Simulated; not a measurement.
**Si: one change and its effect**

System: Si (2 atoms in the cell).
Method of run A: DFT PBE, scalar-relativistic, plane waves, PAW, no spin polarisation.

The structure derives from a Materials Project entry. Text and figures count atoms from 1; the logs count them from 0 in places.

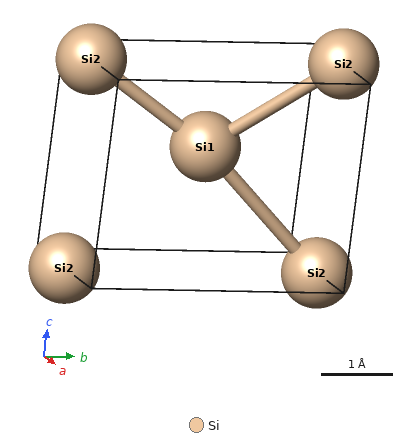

**Figure 1.** The input geometry (ball-and-stick view of the cell of the calculation, set on other vectors, seen slightly off an axis; atoms are numbered from 1 in the order of the input).

## The input, run A
```yaml
crystal:
  lattice:
    - [-2.3713723045, 2.3713723045, 1.3292653899]
    - [2.3713723045, -2.3713723045, 1.3292653899]
    - [2.3713723045, 2.3713723045, -1.3292653899]
  atoms:
    - { symbol: Si, position: [-0.0204162612, 0.4795837388, 0.41054461] }
    - { symbol: Si, position: [0.5, 0.5, 0.0] }
basis:
  ecutwfc: 420
kpoints:
  mp_grid: { grid: [20, 20, 20] }
hamiltonian:
  xc: pbe
scf:
  occupations: { method: gaussian, width: 0.15 }
output:
  forces: true
  stress: true
  eigenvalues: true
```

Command:
```bash
dft run input.yaml --threads 1 --pin off --max-ram 2560MiB --backend cpu --events-out ev --progress --plain --runs-dir out
```

Hardware: 1 thread of AMD EPYC (Zen 3), 189 GiB of memory available, shared host.

## Output, shortened to warnings, some set-up lines, iterations and results (run A)
```
Basis set: ecut = 420 eV, 581 PW (Γ), exchange–correlation on 50×50×50 points (8 copies of the dense FFT grid, shifted against one another)
Symmetry: 2 space group operations
k-points: 4004 of 8000
Initial density: superposition of atomic densities (neutral atoms: chi_scale 0, normalization atom), corrected by the library's trained network
[...]
SCF iter   1: F=—  HF=-1270.642952 eV  |F-HF|=—  |Δ(HF+E_count)|=         —  Δρ=2.58e-3  dr2=2.68e-3  ethr=1.77e-3  ⟨swp⟩=5.0  Hψ=254139  notcnv=0
SCF iter   2: F=—  HF=-1270.642682 eV  |F-HF|=—  |Δ(HF+E_count)|=   2.69e-4  Δρ=1.41e-3  dr2=7.59e-4  ethr=3.35e-5  ⟨swp⟩=1.1  Hψ=64961  notcnv=0
SCF iter   3: F=—  HF=-1270.642532 eV  |F-HF|=—  |Δ(HF+E_count)|=   1.51e-4  Δρ=1.75e-4  dr2=1.57e-5  ethr=9.49e-6  ⟨swp⟩=2.1  Hψ=44523  notcnv=0
SCF iter   4: F=—  HF=-1270.642528 eV  |F-HF|=—  |Δ(HF+E_count)|=   3.41e-6  Δρ=4.12e-5  dr2=6.40e-7  ethr=1.96e-7  ⟨swp⟩=2.2  Hψ=45899  notcnv=0
SCF iter   5: F=—  HF=-1270.642528 eV  |F-HF|=—  |Δ(HF+E_count)|=   3.92e-9  Δρ=1.32e-5  dr2=1.06e-7  ethr=8.00e-9  ⟨swp⟩=2.5  Hψ=46278  notcnv=0
SCF iter   6: F=-1270.642528 eV  HF=-1270.642528 eV  |F-HF|=5.14e-9  |Δ(HF+E_count)|=   2.88e-8  Δρ=4.34e-6  dr2=8.04e-9  ethr=1.25e-9  ⟨swp⟩=4.7  Hψ=122818  notcnv=0
SCF 1 converged in 6 iterations: F = -1270.642528 eV  dr2 = 8.04e-9
SCF converged after 6 iterations
Free energy (F): -1270.642528 eV
Harris-Foulkes:  -1270.642528 eV  (|F-HF|=5.14e-9)
Internal energy: -1270.634087 eV  (E = F + TS)
E sigma→0 (E₀):  -1270.638308 eV
Entropy (-TS):   -0.008442 eV (-4.221 meV/atom)
Fermi energy:    10.004224 eV
--- Per-component energies (eV) ---
  E_band       = 34.780707
  E_kinetic    = 83.651145
  E_local      = -7.134280  (includes V_loc(G=0)·N_el)
  E_nonlocal   = 51.818527
  E_hartree    = 3.445912
  E_xc         = -112.239666
  E_vxc        = -95.974457  (∫ρ·V_xc dr)
  E_paw        = -1025.055041  (= ΣΔE_a)
  E_vpaw       = -4.471904  (= ΣTr[D̂ρ^β])
  E_aug_tail   = 0.000013  (compensation charges beyond the density's cutoff)
  E_ewald      = -265.120697
  E_smearing   = -0.008442  (= −TS)
  E_closure    = -0.000000  (closes the sum)
  Σ components = -1270.642528   (vs F -1270.642528, Δ=0.00e0)
--- Forces (eV/Å), atoms counted from 1 ---
  atom   1  Si     0.09586211     2.96484090     0.06811455
  atom   2  Si    -0.09586211    -2.96484090    -0.06811455
  max |Σ_I F_I| component: 0.00e0 eV/Å
--- Stress (GPa, compression-positive) ---
       -0.557240      -1.343537      -0.382281
       -1.343535      25.987022       0.460558
       -0.382281       0.460558       0.275507
  P = ⅓ Tr σ = 8.5684 GPa (85.684 kbar)
```

Run B used a changed input.

## The two runs side by side

| quantity | run A | run B |
| --- | --- | --- |
| outcome | converged | converged |
| free energy per atom (eV) | −635.3213 | −635.7150 |
| energy per atom, smearing taken to zero (eV) | −635.3192 | −635.7129 |
| gap on the mesh (eV) | 0.00 | 0.00 |
| pressure (GPa) | 8.57 | 4.57 |
| largest force (eV/Å) | 2.967 | 2.967 |
| SCF iterations | 6 | 6 |
| irreducible k-points | 4004 | 4004 |
| plane waves at Γ | 581 | 581 |
| wall time (shared host) | 2.1 min | 2.2 min |

Which change of the input explains these differences?

The change (lines with − go, lines with + come):
```diff
+  dispersion: d3bjatm
```

The total energies belong to different models, so their difference says nothing on which is more stable or more accurate. The pressure goes from 8.57 to 4.57 GPa. The dispersion correction adds attraction between all atoms, which pulls the cell inwards and lowers the pressure. The number of SCF iterations is the same.

## Output, shortened to warnings, some set-up lines, iterations and results (run B)
```
Basis set: ecut = 420 eV, 581 PW (Γ), exchange–correlation on 50×50×50 points (8 copies of the dense FFT grid, shifted against one another)
Symmetry: 2 space group operations
k-points: 4004 of 8000
Initial density: superposition of atomic densities (neutral atoms: chi_scale 0, normalization atom), corrected by the library's trained network
[...]
SCF iter   1: F=—  HF=-1271.430402 eV  |F-HF|=—  |Δ(HF+E_count)|=         —  Δρ=2.58e-3  dr2=2.68e-3  ethr=1.77e-3  ⟨swp⟩=5.0  Hψ=254139  notcnv=0
SCF iter   2: F=—  HF=-1271.430133 eV  |F-HF|=—  |Δ(HF+E_count)|=   2.69e-4  Δρ=1.41e-3  dr2=7.59e-4  ethr=3.35e-5  ⟨swp⟩=1.1  Hψ=64961  notcnv=0
SCF iter   3: F=—  HF=-1271.429982 eV  |F-HF|=—  |Δ(HF+E_count)|=   1.51e-4  Δρ=1.75e-4  dr2=1.57e-5  ethr=9.49e-6  ⟨swp⟩=2.1  Hψ=44523  notcnv=0
SCF iter   4: F=—  HF=-1271.429979 eV  |F-HF|=—  |Δ(HF+E_count)|=   3.41e-6  Δρ=4.12e-5  dr2=6.40e-7  ethr=1.96e-7  ⟨swp⟩=2.2  Hψ=45899  notcnv=0
SCF iter   5: F=—  HF=-1271.429979 eV  |F-HF|=—  |Δ(HF+E_count)|=   3.92e-9  Δρ=1.32e-5  dr2=1.06e-7  ethr=8.00e-9  ⟨swp⟩=2.5  Hψ=46278  notcnv=0
SCF iter   6: F=-1271.429979 eV  HF=-1271.429979 eV  |F-HF|=5.14e-9  |Δ(HF+E_count)|=   2.88e-8  Δρ=4.34e-6  dr2=8.04e-9  ethr=1.25e-9  ⟨swp⟩=4.7  Hψ=122818  notcnv=0
SCF 1 converged in 6 iterations: F = -1271.429979 eV  dr2 = 8.04e-9
SCF converged after 6 iterations
Free energy (F): -1271.429979 eV
Harris-Foulkes:  -1271.429979 eV  (|F-HF|=5.14e-9)
Internal energy: -1271.421537 eV  (E = F + TS)
E sigma→0 (E₀):  -1271.425758 eV
Entropy (-TS):   -0.008442 eV (-4.221 meV/atom)
Fermi energy:    10.004224 eV
--- Per-component energies (eV) ---
  E_band       = 34.780707
  E_kinetic    = 83.651145
  E_local      = -7.134280  (includes V_loc(G=0)·N_el)
  E_nonlocal   = 51.818527
  E_hartree    = 3.445912
  E_xc         = -112.239666
  E_vxc        = -95.974457  (∫ρ·V_xc dr)
  E_paw        = -1025.055041  (= ΣΔE_a)
  E_vpaw       = -4.471904  (= ΣTr[D̂ρ^β])
  E_aug_tail   = 0.000013  (compensation charges beyond the density's cutoff)
  E_ewald      = -265.120697
  E_disp       = -0.787450  (pairwise vdW)
  E_smearing   = -0.008442  (= −TS)
  E_closure    = -0.000000  (closes the sum)
  Σ components = -1271.429979   (vs F -1271.429979, Δ=0.00e0)
--- Forces (eV/Å), atoms counted from 1 ---
  atom   1  Si     0.09417295     2.96464755     0.06812661
  atom   2  Si    -0.09417295    -2.96464755    -0.06812661
  max |Σ_I F_I| component: 0.00e0 eV/Å
--- Stress (GPa, compression-positive) ---
       -4.545952      -1.358285      -0.381274
       -1.358284      21.972051       0.459854
       -0.381274       0.459854      -3.718097
  P = ⅓ Tr σ = 4.5693 GPa (45.693 kbar)
```
